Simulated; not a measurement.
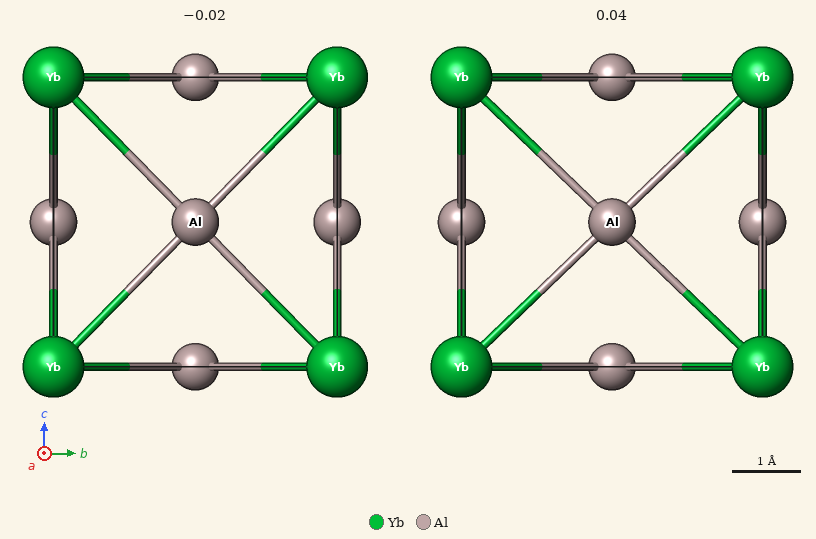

A crystal of YbAl₃ (set up in P4/mmm), held at several strains, with the atoms relaxed (per unit of the tabulated number the cell is strained by 1.0 along b, 1.0 along a). The picture shows the first and the last member. A ball-and-stick model of the cell of the calculation, seen along the a axis.

Computed with an electronic-structure code: PBEsol, built-in PAW. (plane-wave cutoff 420 eV; k-point mesh 5 × 5 × 5; occupations fermi-dirac; smearing width 0.05 eV; collinear spin; atoms relaxed in a fixed cell; force threshold 0.01 eV/Å)

```json
{"strain": "−0.02", "energy (meV/atom)": "−16.83"}
{"strain": "−0.01", "energy (meV/atom)": "−10.41"}
{"strain": "0", "energy (meV/atom)": "0.00"}
{"strain": "0.01", "energy (meV/atom)": "14.06"}
{"strain": "0.02", "energy (meV/atom)": "?"}
{"strain": "0.04", "energy (meV/atom)": "74.35"}
```

Q: One row is withheld. What does the calculation give there?

A: A parabola through three neighbouring rows (0, 0.01, 0.04) gives, with Lagrange weights, (−0.5000)(0.00) + (1.3333)(14.06) + (0.1667)(74.35) = 31.14 meV/atom. The calculation gives 31.39 meV/atom. The estimate is 0.25 meV/atom too low. The lowest tabulated energy lies at −0.02, so the unstrained cell isn't a minimum along this strain at this level. From the first member to the last: Al–Yb 2.974 → 3.156 Å, Al–Yb 3.005 → 3.096 Å.

The whole series:

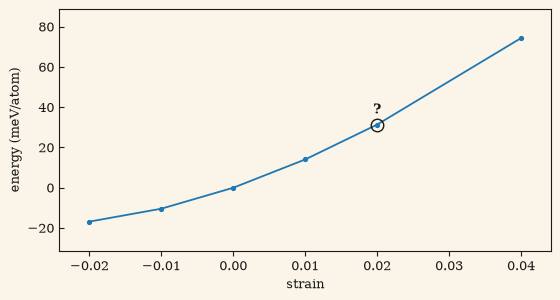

Each member starts from this one structure; whether another phase lies lower wasn't checked.

Limits of the set-up: 4f states are treated without a Hubbard U.

Time and hardware: 6 timed runs behind this (PBEsol relaxation; inputs of 4 atoms) took 1.9 to 3.2 s of wall time each (median 2.8 s), on 2 threads of Arm Neoverse V2. Launch command: `dft run input.yaml --threads 2 --pin off --max-ram 5632MiB --backend cpu --events-out ev --progress --plain --runs-dir out`. The hosts were shared, so the times are rough. The program was a development build.
